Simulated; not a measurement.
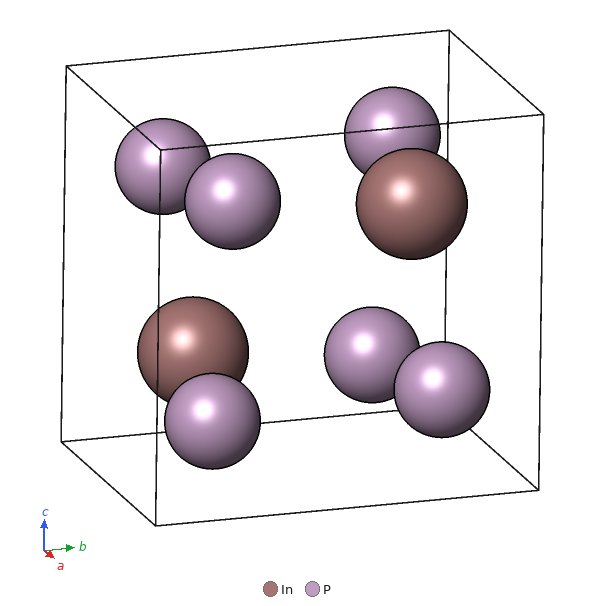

Figure: spheres-only view slightly off an axis. Lines trace the edges of the simulation cell.

```yaml
crystal:
  lattice:
    - [3.71499, 2.14485, 3.27938]
    - [-3.71499, 2.14485, 3.27938]
    - [0.00000, -4.28970, 3.27938]
  atoms:
    - { symbol: In, position: [0.27328, 0.27328, 0.27328] }
    - { symbol: In, position: [0.72672, 0.72672, 0.72672] }
    - { symbol: P, position: [0.79471, 0.24119, 0.79471] }
    - { symbol: P, position: [0.79471, 0.79471, 0.24119] }
    - { symbol: P, position: [0.24119, 0.79471, 0.79471] }
    - { symbol: P, position: [0.20529, 0.75881, 0.20529] }
    - { symbol: P, position: [0.75881, 0.20529, 0.20529] }
    - { symbol: P, position: [0.20529, 0.20529, 0.75881] }
```

Electronic-structure method: DFT PBEsol, scalar-relativistic, plane waves, PAW. Parameters: a cutoff energy of 420 eV, a 6×6×6 k-point mesh, Gaussian smearing of 0.1 eV, no spin polarisation.

**List the Bader charges.**

In +0.85 e; P -0.28 e.

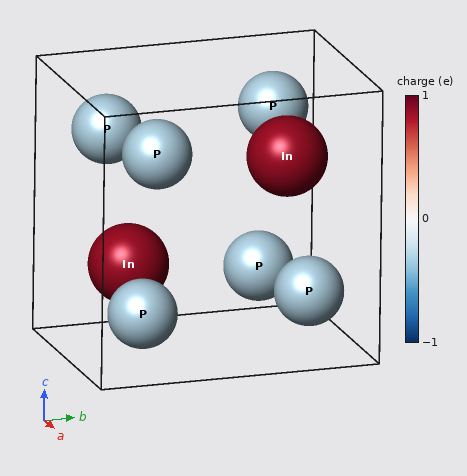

The atoms coloured by those charges.

The model was built from a structure as deposited in the Crystallography Open Database. Earlier steps of the study, as a rule a relaxation of our own, may have changed the cell and positions, so they can lie some per cent off the listed ones. It was run through an electronic-structure code as a DFT input.

The PBEsol single point behind this (8 atoms in its input) took 64 s (wall time) on 2 threads of Arm Neoverse V2, with a peak memory of 0.68 GiB. The command was `dft run input.yaml --threads 2 --pin off --max-ram 5120MiB --backend cpu --events-out ev --progress --plain --runs-dir out`. The host was shared, so the time is rough. The program was a development build.
